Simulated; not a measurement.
System: LiIn, space group Fd-3m (No. 227).

Starting cell:
```
CELL_PARAMETERS angstrom
0.00000 3.39300 3.39300
3.39300 0.00000 3.39300
3.39300 3.39300 0.00000
ATOMIC_POSITIONS crystal
Li 0.00000 0.00000 0.00000
Li 0.25000 0.25000 0.25000
In 0.50000 0.50000 0.50000
In 0.75000 0.75000 0.75000
```

One of the inputs:
```
crystal:
  lattice:
    - [0.0, 3.4154708535, 3.4154708535]
    - [3.4154708535, 0.0, 3.4154708535]
    - [3.4154708535, 3.4154708535, 0.0]
  atoms:
    - { symbol: Li, position: [0.0, 0.0, 0.0] }
    - { symbol: Li, position: [0.25, 0.25, 0.25] }
    - { symbol: In, position: [0.5, 0.5, 0.5] }
    - { symbol: In, position: [0.75, 0.75, 0.75] }
kpoints:
  mp_grid: { grid: [9, 9, 9] }
scf:
  occupations: { method: fermi_dirac, width: 0.03 }
hamiltonian:
  xc: pbesol
  pseudopotentials: { kind: paw }
output:
  forces: true
  stress: true
  eigenvalues: true
  efg: { contact_densities: true }
  write_density: true
  write_potential: true
  elf: true
  volumetric_format: npy
```

Command:
```bash
dft run input.yaml --threads 1 --pin off --max-ram 4096MiB --backend cpu --events-out ev --progress --plain --runs-dir out
```

How it was computed, with an electronic-structure code: periodic Kohn-Sham DFT of a crystal at fixed atoms, scaled to the stated factor times the given cell; pressure positive in compression. Level: PBEsol.

```tsv
setting	value
method	frozen-core PAW
relativity	scalar
k mesh	9×9×9
occupations	Fermi–Dirac
smearing width	0.03 eV
wave cutoff	420 eV
PAW set	soft_2
```

V(given) is 19.53 Å³/atom.

Describe the result: the pressure against V/V(given). The V/V(given) takes the values 0.96, 0.99, 1.02, 1.06.

The pressure falls from 1.564 GPa at V/V(given) 0.96 to −2.013 GPa at 1.06, and changes sign near 1.00.

```tsv
V/V(given)	pressure (GPa)
0.96	1.564
0.99	0.261
1.02	-0.835
1.06	-2.013
```

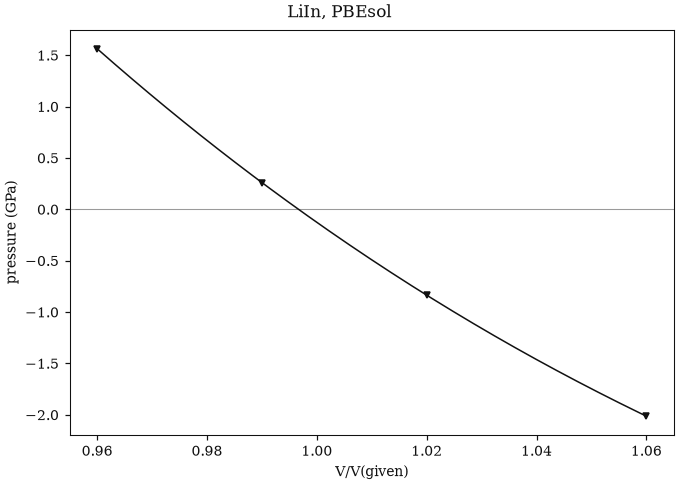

Keep in mind: PAW files made with PBE.

Timing: 4 timed runs behind this (inputs of 4 atoms) took 3.3 to 4.3 s of wall time each, on one thread of Intel Xeon Platinum 8488C (Sapphire Rapids). The hosts were shared with other jobs. The program was a development build.
